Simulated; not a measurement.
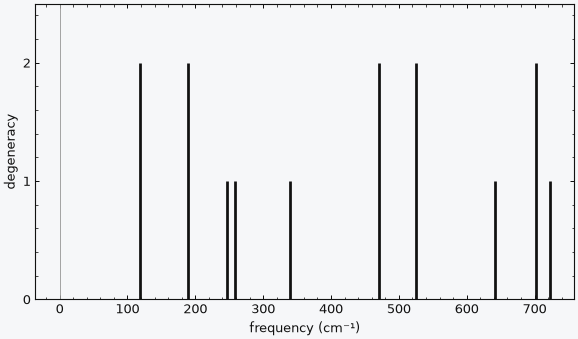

Plotted: zone-centre optical phonon frequencies (the three acoustic modes are left out) for HfO₂, space group P4_2/nmc (No. 137).

The given structure:
```yaml
crystal:
  lattice:
    - [3.49560, 0.00000, 0.00000]
    - [0.00000, 3.49560, 0.00000]
    - [0.00000, 0.00000, 4.99198]
  atoms:
    - { symbol: Hf, position: [0.50000, 0.50000, 0.50000] }
    - { symbol: Hf, position: [0.00000, 0.00000, 0.00000] }
    - { symbol: O, position: [0.00000, 0.50000, 0.71661] }
    - { symbol: O, position: [0.50000, 0.00000, 0.78339] }
    - { symbol: O, position: [0.50000, 0.00000, 0.28339] }
    - { symbol: O, position: [0.00000, 0.50000, 0.21661] }
```

Computed with an electronic-structure code: harmonic phonon frequencies at the zone centre with atoms at rest in the given cell, without the long-range term of polar modes, the three translations left out, imaginary frequencies are negative; plane waves with PAW datasets, Γ-centred k mesh. Level: PBEsol, no spin polarisation.

```
      setting            value
  wave cutoff           420 eV
       k mesh            6×6×6
  occupations            fixed
     pressure           18 GPa
phonon method  linear response
```

This calculation gives: highest mode 722.5 cm⁻¹ and lowest optical mode 118.1 cm⁻¹.

Now the cell is compressed by 5.1 % in volume, to 9.65 Å³/atom, with shape and atoms relaxed (pressure 35 GPa against 18). The second calculation uses k mesh 8×8×6. What happens?

The highest mode rises from 722.5 to 776.7 cm⁻¹ (+7.5 %) and the lowest optical mode rises from 118.1 to 129.0 cm⁻¹ (+9.2 %). The shift of the highest mode amounts to a Grüneisen parameter of 1.39.

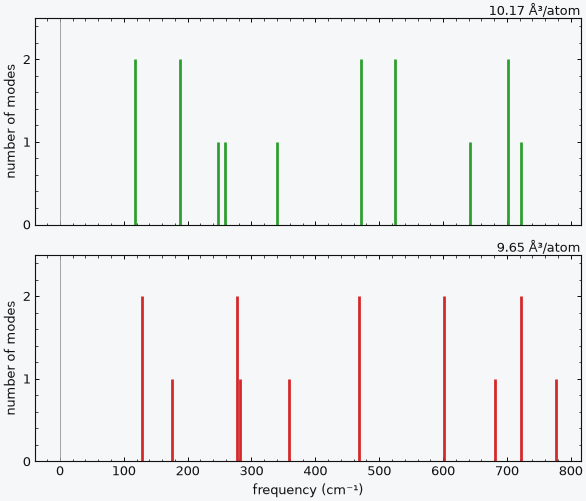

The two results together.

Timing: of two timed runs behind this (PBEsol phonon), the shorter took 3.1 min of wall time and the longer 5.9 min, on one thread of Intel Xeon 6975P-C (Granite Rapids). Launch command: `dft run input.yaml --threads 1 --pin off --max-ram 3072MiB --backend cpu --events-out ev --progress --plain --runs-dir out`. The hosts were shared, so the times are rough. The program was a development build.
